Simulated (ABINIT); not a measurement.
Geometry relaxation, with input and output: TaF3 (part 1 of 3)

TaF3 (Pm-3m, 4 atoms in the cell), computed with Kohn-Sham DFT of a periodic cell, LDA, PseudoDojo NC SR LDA v0.4.1 standard, no spin polarisation (ABINIT 10.8.3).

The structure derives from an entry of the Crystallography Open Database.

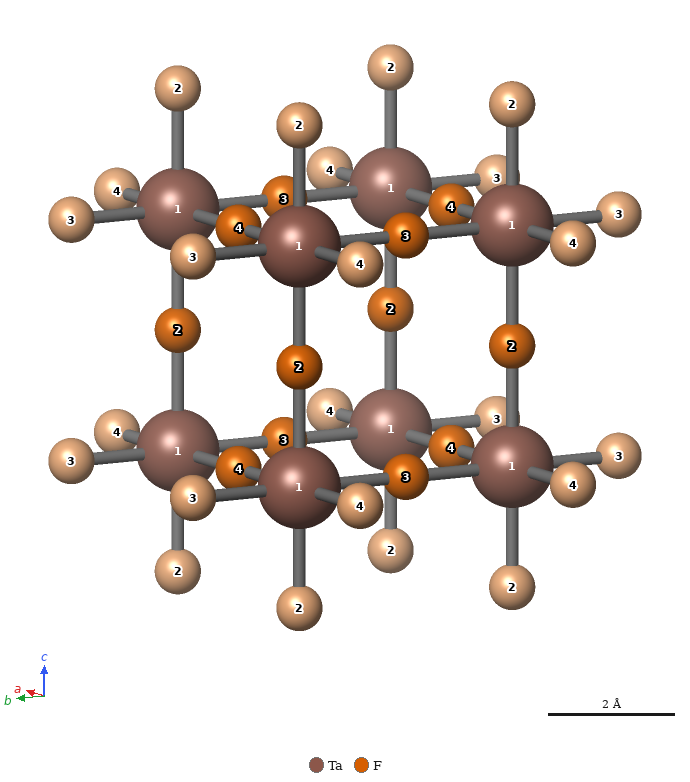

**Figure 1.** The starting structure (ball-and-stick view of the cell of the calculation, seen at an oblique angle; neighbours outside the cell are drawn fainter; atoms are numbered from 1 in the order of the input). An atom can appear more than once, as a periodic image. Near neighbours in the periodic cell (some may lie outside the picture): Ta has 6 F at 1.95 Å; F has 2 Ta at 1.95 Å.

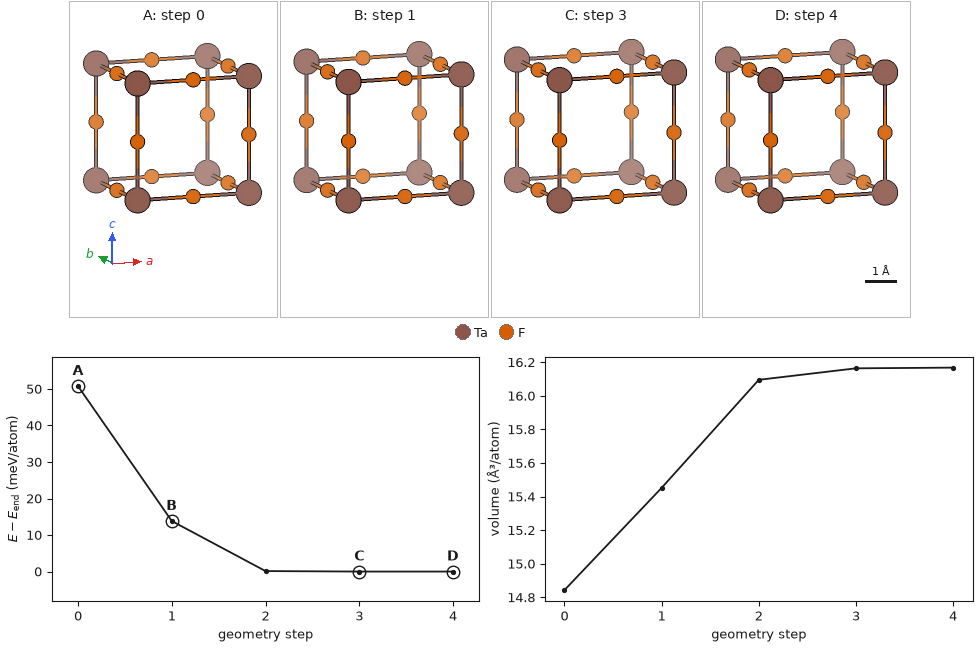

**Figure 2.** Frames of the relaxation (ball-and-stick view of the cell of the calculation, seen slightly off an axis) above the curves, on which the letters mark them (steps are counted from 0).

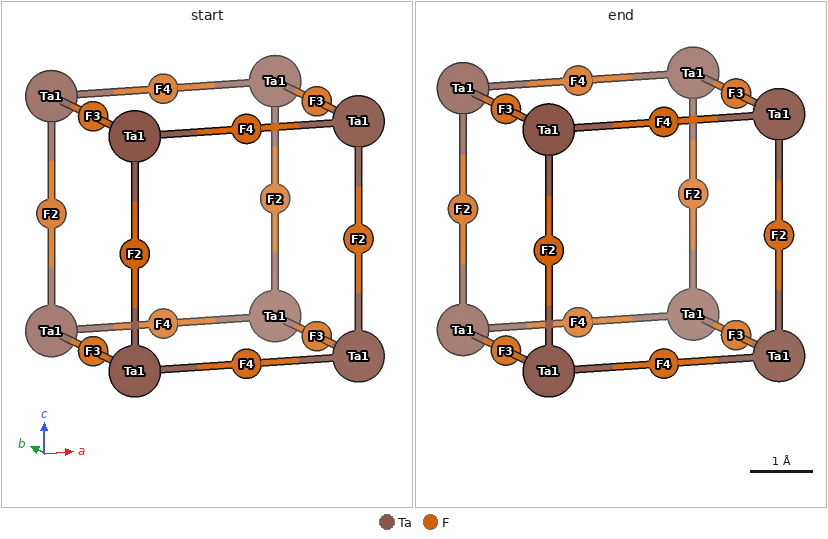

**Figure 3.** Before (left) and after (right) the relaxation, at one scale (ball-and-stick view of the cell of the calculation, seen slightly off an axis). The energy falls by 50.8 meV per atom in 4 geometry steps. All forces vanish by symmetry, so only the cell relaxes. The atoms keep their places relative to the cell (all moves are under 0.005 Å). The volume changes by +8.9 %, with a = b = c 3.901 → 4.014 Å (+2.9 %). Among the contacts that change: Ta1–F2 1.951 → 2.007 Å. The space group stays Pm-3m (No. 221). (Atoms are counted from 1 in the order of the input.)

The input and output of the run follow.

The input
```
pp_dirpath "./"
pseudos "Ta.upf, F.upf"

acell 3*1.0 Angstrom
rprim
     3.9012000000     0.0000000000     0.0000000000
     0.0000000000     3.9012000000     0.0000000000
     0.0000000000     0.0000000000     3.9012000000
ntypat 2
znucl 73 9
natom 4
typat 1 2 2 2
chkprim 0
chksymtnons 0
tolsym 1.0e-6
xred
            0.0            0.0            0.0
            0.0            0.0            1/2
            0.0            1/2            0.0
            1/2            0.0            0.0

ecut 1142.878222 eV
ecutsm 0.5

kptopt 1
ngkpt 5 5 5
nshiftk 1
shiftk 0.0 0.0 0.0

ixc 7

nband 21
occopt 3
tsmear 0.05 eV

nstep 80
tolvrs 1.0e-12

iomode 3
prteig 0
prtebands 0
prtwf 0
prtden 0

ionmov 2
optcell 2
ntime 50
tolmxf 2.0e-5
dilatmx 1.08
```

Run as:
```bash
mpirun --bind-to none -np 4 abinit run.abi > log 2>&1
```

The program's output
```
.Version 10.8.3 of ABINIT
 Symmetries : space group Pm -3 m (#221); Bravais cP (primitive cubic)
================================================================================
 Values of the parameters that define the memory need of the present run
     intxc =       0    ionmov =       2      iscf =       7    lmnmax =       8
     lnmax =       8     mgfft =      48  mpssoang =       4    mqgrid =    3001
     natom =       4  nloc_mem =       1    nspden =       1   nspinor =       1
    nsppol =       1      nsym =      48    n1xccc =    2501    ntypat =       2
    occopt =       3   xclevel =       1
       mpw =        6583          nfft =      110592          nkpt =          10
================================================================================
================================================================================

--------------------------------------------------------------------------------
------------- Echo of variables that govern the present computation ------------
--------------------------------------------------------------------------------
 -outvars: echo values of preprocessed input variables --------
            acell      1.8897261259E+00  1.8897261259E+00  1.8897261259E+00 Bohr
              amu      1.80947900E+02  1.89984032E+01
          chkprim           0
      chksymtnons           0
          dilatmx      1.08000000E+00
             ecut      4.20000000E+01 Hartree
           ecutsm      5.00000000E-01 Hartree
           ionmov           2
              ixc           7
         kptrlatt        5    0    0      0    5    0      0    0    5
          kptrlen      3.68609978E+01
            natom           4
            nband          21
            ngfft          48      48      48
             nkpt          10
            nstep          80
             nsym          48
            ntime          50
           ntypat           2
           occopt           3
          optcell           2
           prtden           0
        prtebands           0
           prteig           0
            prtwf           0
            rprim      3.9012000000E+00  0.0000000000E+00  0.0000000000E+00
                       0.0000000000E+00  3.9012000000E+00  0.0000000000E+00
                       0.0000000000E+00  0.0000000000E+00  3.9012000000E+00
          spgroup         221
           tolmxf      2.00000000E-05
           tolsym      1.00000000E-06
           tolvrs      1.00000000E-12
           tsmear      1.83746611E-03 Hartree
            typat      1  2  2  2
           xangst      0.0000000000E+00  0.0000000000E+00  0.0000000000E+00
                       0.0000000000E+00  0.0000000000E+00  1.9506000000E+00
                       0.0000000000E+00  1.9506000000E+00  0.0000000000E+00
                       1.9506000000E+00  0.0000000000E+00  0.0000000000E+00
            xcart      0.0000000000E+00  0.0000000000E+00  0.0000000000E+00
                       0.0000000000E+00  0.0000000000E+00  3.6860997812E+00
                       0.0000000000E+00  3.6860997812E+00  0.0000000000E+00
                       3.6860997812E+00  0.0000000000E+00  0.0000000000E+00
             xred      0.0000000000E+00  0.0000000000E+00  0.0000000000E+00
                       0.0000000000E+00  0.0000000000E+00  5.0000000000E-01
                       0.0000000000E+00  5.0000000000E-01  0.0000000000E+00
                       5.0000000000E-01  0.0000000000E+00  0.0000000000E+00
            znucl       73.00000    9.00000

================================================================================

 chkinp: Checking input parameters for consistency.

================================================================================
== DATASET  1 ==================================================================

--- !DatasetInfo
iteration_state: {dtset: 1, }
dimensions: {natom: 4, nkpt: 10, mband: 21, nsppol: 1, nspinor: 1, nspden: 1, mpw: 6583, }
cutoff_energies: {ecut:  42.0, pawecutdg:  -1.0, }
electrons: {nelect:   3.40000000E+01, charge:   0.00000000E+00, occopt:   3.00000000E+00, tsmear:   1.83746611E-03, }
meta: {optdriver: 0, ionmov: 2, optcell: 2, iscf: 7, paral_kgb: 0, }
...

 Exchange-correlation functional for the present dataset will be:
  LDA: Perdew-Wang 92 LSD fit to Ceperley-Alder data - ixc=7
  J.P.Perdew and Y.Wang, PRB 45, 13244 (1992)

 Real(R)+Recip(G) space primitive vectors, cartesian coordinates (Bohr,Bohr^-1):
 R(1)=  7.3721996  0.0000000  0.0000000  G(1)=  0.1356447  0.0000000  0.0000000
 R(2)=  0.0000000  7.3721996  0.0000000  G(2)=  0.0000000  0.1356447  0.0000000
 R(3)=  0.0000000  0.0000000  7.3721996  G(3)=  0.0000000  0.0000000  0.1356447
 Unit cell volume ucvol=  4.0067408E+02 bohr^3
 Angles (23,13,12)=  9.00000000E+01  9.00000000E+01  9.00000000E+01 degrees

 getcut: wavevector=  0.0000  0.0000  0.0000  ngfft=  48  48  48
         ecut(hartree)=     48.989   => boxcut(ratio)=   2.06648

--- Pseudopotential description ------------------------------------------------
- pspini: atom type   1  psp file is ./Ta.upf
  73.00000  13.00000  180309                  znucl, zion, pspdat
12 -1012 3 -1 1432                            pspcod,pspxc,lmax,lloc,mmax
     nproj     2     2     2     2

- pspini: atom type   2  psp file is ./F.upf
   9.00000   7.00000  201202                  znucl, zion, pspdat
12 -1012 2 -1 824                             pspcod,pspxc,lmax,lloc,mmax
     nproj     2     2     1     0

   1.24066918E+03                                ecore*ucvol(ha*bohr**3)
--------------------------------------------------------------------------------

================================================================================

=== [ionmov= 2] Broyden-Fletcher-Goldfarb-Shanno method (forces)
================================================================================

--- Iteration: ( 1/50) Internal Cycle: (1/1)
--------------------------------------------------------------------------------

---SELF-CONSISTENT-FIELD CONVERGENCE--------------------------------------------

--- !BeginCycle
iteration_state: {dtset: 1, itime: 1, icycle: 1, }
solver: {iscf: 7, nstep: 80, nline: 4, wfoptalg: 0, }
tolerances: {tolvrs: 1.00E-12, }
...

     iter   Etot(hartree)      deltaE(h)  residm     vres2
 ETOT  1  -138.76321976006    -1.388E+02 2.045E-01 2.914E+02
 ETOT  2  -138.86866962519    -1.054E-01 1.307E-02 3.981E+02
 ETOT  3  -138.98911006716    -1.204E-01 3.216E-03 2.818E+00
 ETOT  4  -138.98950514819    -3.951E-04 2.929E-03 3.716E-01
 ETOT  5  -138.98957571153    -7.056E-05 1.038E-03 3.107E-02
 ETOT  6  -138.98957621663    -5.051E-07 1.306E-03 1.474E-02
 ETOT  7  -138.98957645283    -2.362E-07 3.635E-04 1.426E-03
 ETOT  8  -138.98957652806    -7.522E-08 4.360E-04 3.547E-06
 ETOT  9  -138.98957652851    -4.540E-10 1.115E-04 3.914E-06
 ETOT 10  -138.98957652877    -2.641E-10 1.308E-04 9.793E-09
 ETOT 11  -138.98957652876     1.043E-11 4.954E-05 1.915E-11
 ETOT 12  -138.98957652877    -7.702E-12 5.468E-05 2.962E-12
 ETOT 13  -138.98957652878    -4.803E-12 2.885E-05 1.730E-14

 At SCF step   13       vres2   =  1.73E-14 < tolvrs=  1.00E-12 =>converged.

 Cartesian components of stress tensor (hartree/bohr^3)
  sigma(1 1)= -4.49487819E-04  sigma(3 2)=  0.00000000E+00
  sigma(2 2)= -4.49487819E-04  sigma(3 1)=  0.00000000E+00
  sigma(3 3)= -4.49487819E-04  sigma(2 1)=  0.00000000E+00

--- !ResultsGS
iteration_state: {dtset: 1, itime: 1, icycle: 1, }
comment   : Summary of ground state results
lattice_vectors:
- [  7.3721996,   0.0000000,   0.0000000, ]
- [  0.0000000,   7.3721996,   0.0000000, ]
- [  0.0000000,   0.0000000,   7.3721996, ]
lattice_lengths: [   7.37220,    7.37220,    7.37220, ]
lattice_angles: [ 90.000,  90.000,  90.000, ] # degrees, (23, 13, 12)
lattice_volume:   4.0067408E+02
convergence: {deltae: -4.803E-12, res2:  1.730E-14, residm:  2.885E-05, diffor: null, }
etotal    :  -1.38989577E+02
entropy   :   0.00000000E+00
fermie    :   2.61162026E-01
cartesian_stress_tensor: # hartree/bohr^3
- [ -4.49487819E-04,   0.00000000E+00,   0.00000000E+00, ]
- [  0.00000000E+00,  -4.49487819E-04,   0.00000000E+00, ]
- [  0.00000000E+00,   0.00000000E+00,  -4.49487819E-04, ]
pressure_GPa:   1.3224E+01
xred      :
- [  0.0000E+00,   0.0000E+00,   0.0000E+00, Ta]
- [  0.0000E+00,   0.0000E+00,   5.0000E-01,  F]
- [  0.0000E+00,   5.0000E-01,   0.0000E+00,  F]
- [  5.0000E-01,   0.0000E+00,   0.0000E+00,  F]
cartesian_forces: # hartree/bohr
- [ -0.00000000E+00,  -0.00000000E+00,  -0.00000000E+00, ]
- [ -0.00000000E+00,  -0.00000000E+00,  -0.00000000E+00, ]
- [ -0.00000000E+00,  -0.00000000E+00,  -0.00000000E+00, ]
- [ -0.00000000E+00,  -0.00000000E+00,  -0.00000000E+00, ]
force_length_stats: {min:   0.00000000E+00, max:   0.00000000E+00, mean:   0.00000000E+00, }
...

 Integrated electronic density in atomic spheres:
 ------------------------------------------------
 Atom  Sphere_radius  Integrated_density
    1        2.00000          9.38173408
    2        2.00000          7.20204342
    3        2.00000          7.20204342
    4        2.00000          7.20204342

---OUTPUT-----------------------------------------------------------------------
```

Time and hardware: the LDA cell relaxation behind this (4 atoms in its input) needed 63 s on 4 MPI ranks of Intel Xeon 6975P-C (Granite Rapids). The host was shared, so the time is rough.
